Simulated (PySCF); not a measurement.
## A series of single points on RuSi

System: RuSi (Pm-3m, 2 atoms in the cell).
Method: Kohn-Sham DFT of a periodic cell in Gaussian orbitals, PBE, DZVP-MOLOPT-SR/GTH-PBE, no spin polarisation (PySCF 2.14.0).

The 7 runs differ only in the geometry, by an even scaling of the cell at fixed fractional positions. The structure derives from a Materials Project entry.

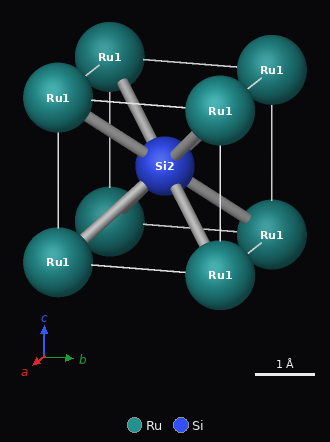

Figure 1. The structure of run 4 (ball-and-stick view of the cell of the calculation, seen slightly off an axis; atoms are numbered from 1 in the order of the input).

### Input of run 4
```python
import json
import numpy as np
from pyscf.pbc import gto, scf, dft, df

cell = gto.Cell()
cell.a = '''
  2.9161240700    0.0000000000    0.0000000000
  0.0000000000    2.9161240700    0.0000000000
  0.0000000000    0.0000000000    2.9161240700'''
cell.atom = '''
Ru   0.0000000000    0.0000000000    0.0000000000
Si   1.4580620350    1.4580620350    1.4580620350'''
cell.unit = 'A'
cell.basis = {'Ru': 'DZVP-MOLOPT-SR-GTH-q16', 'Si': 'DZVP-MOLOPT-SR-GTH-q4'}
cell.pseudo = {'Ru': 'GTH-PBE-q16', 'Si': 'GTH-PBE-q4'}
cell.ke_cutoff = 60  # hartree
cell.exp_to_discard = 0.05
cell.precision = 1e-08
cell.space_group_symmetry = True
cell.symmorphic = False
cell.max_memory = 4900  # MB
cell.verbose = 4
cell.build()

res = {}
kpts = cell.make_kpts([5, 5, 5], space_group_symmetry=True, time_reversal_symmetry=True)
cell.space_group_symmetry = False  # the mesh holds the operations; no search on the supercells of the integral code
mf = dft.KRKS(cell, kpts, xc='pbe')
mf = mf.multigrid_numint()
mf = mf.smearing(sigma=0.00183747, method='fermi')  # hartree
mf.conv_tol = 1e-07
mf.max_cycle = 60

mf.kernel()
res.update(converged=bool(mf.converged), e_tot=mf.e_tot, nelec=cell.nelectron, nao=cell.nao, mesh=list(map(int, cell.mesh)), a=cell.lattice_vectors().tolist(), coords=cell.atom_coords().tolist(),
           mo_energy=[np.real(x).tolist() for x in mf.mo_energy], mo_occ=[np.real(x).tolist() for x in mf.mo_occ])
res.update(e_free=mf.e_free, e_zero=mf.e_zero)
res.update(kpts=kpts.kpts_scaled_ibz.tolist(), weights=kpts.weights_ibz.tolist())
res['parts'] = {k: float(np.real(v)) for k, v in mf.scf_summary.items() if np.isscalar(v)}
json.dump(res, open('results.json', 'w'))
if not mf.converged:
    raise SystemExit('SCF not converged')

print('levels (eV)')
for i, kp in enumerate(res['kpts'][:40]):
    print('k %7.4f %7.4f %7.4f  ' % tuple(kp), ' '.join('%.3f' % (x * 27.211386) for x in res['mo_energy'][i][:15]))

mf = mf.to_khf()  # unfold to the whole mesh
kpts = mf.kpts
# Mulliken populations
dm, s = np.asarray(mf.make_rdm1()), np.asarray(mf.get_ovlp())
sites = cell.aoslice_by_atom()[:, 2:]
tot = np.einsum('kij,kji->i', dm, s).real / len(kpts)
res['mulliken'] = [cell.atom_charge(i) - tot[a0:a1].sum() for i, (a0, a1) in enumerate(sites)]
print('Mulliken charges', np.round(res['mulliken'], 5))
res['done'] = True
json.dump(res, open('results.json', 'w'))
```

Command:
```bash
OMP_NUM_THREADS=2 python -u run.py > log
```

Run 2 differs from it as follows:
```diff
-  2.9161240700    0.0000000000    0.0000000000
-  0.0000000000    2.9161240700    0.0000000000
-  0.0000000000    0.0000000000    2.9161240700'''
+  2.8767121567    0.0000000000    0.0000000000
+  0.0000000000    2.8767121567    0.0000000000
+  0.0000000000    0.0000000000    2.8767121567'''
-Si   1.4580620350    1.4580620350    1.4580620350'''
+Si   1.4383560784    1.4383560784    1.4383560784'''
```

### Results, with one run withheld

| run | volume per atom (Å³) | free energy per atom, from the lowest run given (meV) | gap on the mesh (eV) |
| --- | --- | --- | --- |
| 1 | 11.655 | 78.07 | 0.65 |
| 2 | 11.903 | ? | ? |
| 3 | 12.151 | 19.31 | 0.63 |
| 4 | 12.399 | 5.24 | 0.62 |
| 5 | 12.647 | 0.00 | 0.61 |
| 6 | 12.895 | 2.66 | 0.60 |
| 7 | 13.143 | 12.41 | 0.60 |

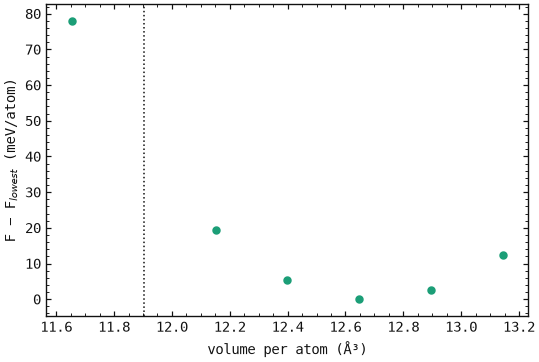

Figure 2. Free energy per atom of the runs given; the dotted line marks run 2.

Estimate the energy of run 2 from the others.

A cubic polynomial in V^(−2/3) (the Birch–Murnaghan form), fitted to the 6 runs given, misses them by at most 0.01 meV per atom. With x = V^(−2/3) − 0.18601 Å⁻², it reads F = 3.0247 + 2910.6 x + 6.8308e+05 x² + 1.0158e+06 x³ (meV per atom). At run 2 it gives 43.20 meV per atom, and the run itself gives 43.20. The fit has its minimum at 12.683 Å³ per atom, where V d²F/dV² gives 257 GPa: the bulk modulus at this level, since symmetry fixes the shape and the positions. The gap on the mesh goes, without turning, from 0.65 eV in run 1 to 0.60 eV in run 7; run 2 has 0.64 eV. These are gaps of this functional on this mesh, which can miss the band edges; they aren't the measured gap.

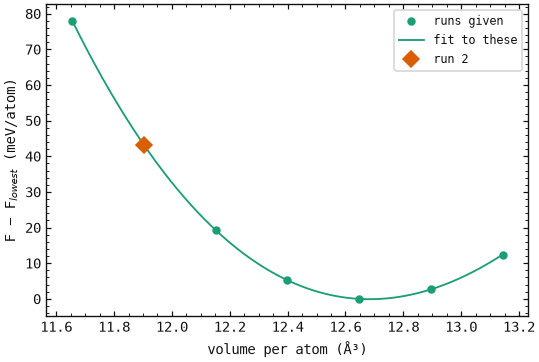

Figure 3. The fit and the withheld run.

### Output, shortened to warnings, some set-up lines, iterations and results (run 2)
```
k-points in IBZ                         weights
[...]
cycle= 1 E= -98.1718042053963  delta_E= 0.246  |g|= 3.53  |ddm|= 14.7
cycle= 2 E= -95.9727378759384  delta_E=  2.2  |g|= 7.78  |ddm|= 20.5
cycle= 3 E= -98.6770674353071  delta_E= -2.7  |g|= 0.56  |ddm|= 15.3
cycle= 4 E= -98.6895245011473  delta_E= -0.0125  |g|= 0.087  |ddm|= 1.13
cycle= 5 E= -98.6898348828555  delta_E= -0.00031  |g|= 0.0152  |ddm|= 0.197
cycle= 6 E= -98.6898438004414  delta_E= -8.92e-06  |g|= 0.00122  |ddm|= 0.0242
cycle= 7 E= -98.6898438121426  delta_E= -1.17e-08  |g|= 1.55e-05  |ddm|= 0.00209
    sigma = 0.00183747  Optimized mu = 0.76112497846  entropy = 0.00504405671668
nelec by numeric integration = 20.000000001253216
    Total E(T) = -98.6898438144766  Free energy = -98.6898530827795  E0 = -98.689848448628
Extra cycle  E= -98.6898438144766  delta_E= -2.33e-09  |g|= 4.35e-05  |ddm|= 0.000119
converged SCF energy = -98.6898438144766
levels (eV)
k  0.0000  0.0000  0.0000   -55.074 -22.130 -22.130 -22.130 7.256 15.447 15.447 19.995 19.995 19.995 23.643 23.643 23.643 31.070 31.070
k  0.6000  0.0000  0.0000   -55.052 -22.429 -22.103 -22.103 10.180 13.305 16.430 17.577 17.577 20.353 21.978 27.099 28.708 28.708 32.270
k  0.6000  0.6000  0.0000   -55.030 -22.390 -22.387 -22.076 11.002 14.902 16.330 17.309 18.255 18.425 21.769 24.708 26.324 27.558 32.583
k  0.6000  0.6000  0.6000   -55.009 -22.354 -22.351 -22.351 12.541 13.809 13.809 19.432 20.368 20.368 21.008 24.701 24.701 28.838 28.838
k  0.8000  0.0000  0.0000   -55.066 -22.246 -22.120 -22.120 8.052 15.307 15.783 18.777 18.777 20.128 21.931 25.467 25.467 29.463 32.097
k  0.8000  0.6000  0.0000   -55.044 -22.414 -22.213 -22.093 10.549 13.769 16.514 17.307 17.830 19.460 22.005 25.741 28.412 28.742 30.885
k  0.8000  0.6000  0.6000   -55.022 -22.376 -22.373 -22.182 11.492 14.637 15.002 17.542 19.535 19.619 22.465 22.496 26.246 27.748 32.020
k  0.8000  0.8000  0.0000   -55.057 -22.238 -22.229 -22.110 8.771 15.533 15.784 17.780 18.725 19.358 22.591 23.980 26.871 29.826 34.404
k  0.8000  0.8000  0.6000   -55.035 -22.399 -22.204 -22.199 10.913 14.288 15.629 17.576 18.412 18.911 22.502 24.817 26.704 29.811 30.540
k  0.8000  0.8000  0.8000   -55.049 -22.229 -22.217 -22.217 9.411 15.822 15.822 17.629 18.247 18.247 24.304 24.304 24.665 32.020 33.482
Mulliken charges [ 0.03279 -0.03279]
```

Time and hardware: 7 timed runs behind this (inputs of 2 atoms) took 34 to 39 s of wall time each (median 36 s), on 2 threads of Intel Xeon Platinum 8488C (Sapphire Rapids). The hosts were shared with other jobs, which can slow a run.
